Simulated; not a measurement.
Start from this file.

```
Gd In
1.0
     3.83000    0.00000    0.00000
     0.00000    3.83000    0.00000
     0.00000    0.00000    3.83000
Gd In
1 1
Direct
  0.00000 0.00000 0.00000
  0.50000 0.50000 0.50000
```

Question: Interpret the file: composition, symmetry and coordination.

Answer: The compound is GdIn. Its lattice is primitive cubic, its space group Pm-3m (No. 221). Type of structure: caesium chloride (CsCl, B2) type. Cell content: 1 Gd, 1 In, that is 1 formula unit. The coordination shell of Gd holds eight In in a cubic arrangement at 3.32 Å. Each In atom has eight Gd in a cubic arrangement at 3.32 Å around it. The bonds build a three-dimensional framework.

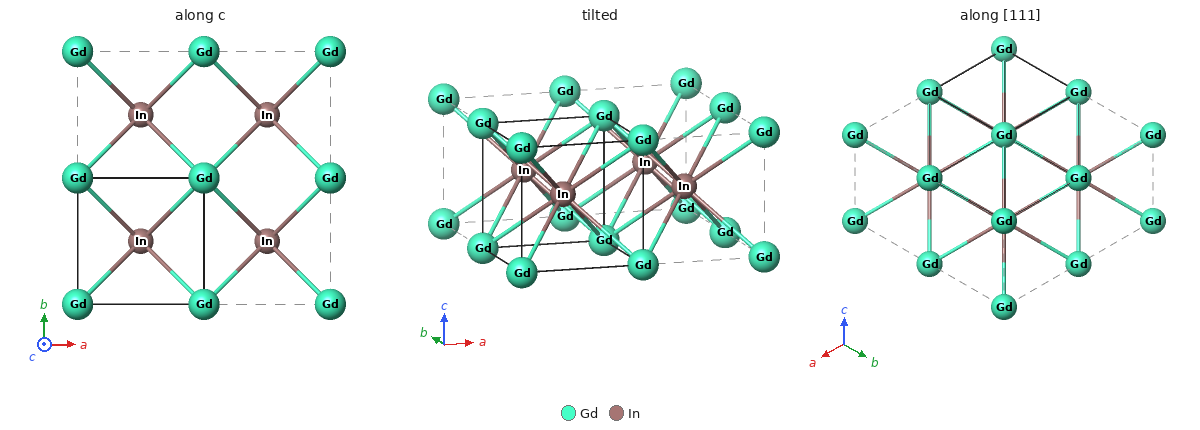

A ball-and-stick rendering, viewed along the c axis, slightly off an axis and along [111]. The solid frame is a single conventional unit cell within a 2×2×1 block.

The structure was taken from a structure as deposited in the Crystallography Open Database. Earlier steps of the study may have refined or changed the cell and positions. It was run through an electronic-structure code as a DFT input.

Cost: the run behind this (2 atoms in its input) needed 2.2 min of wall time on one thread (processor not recorded). The program was a development build.
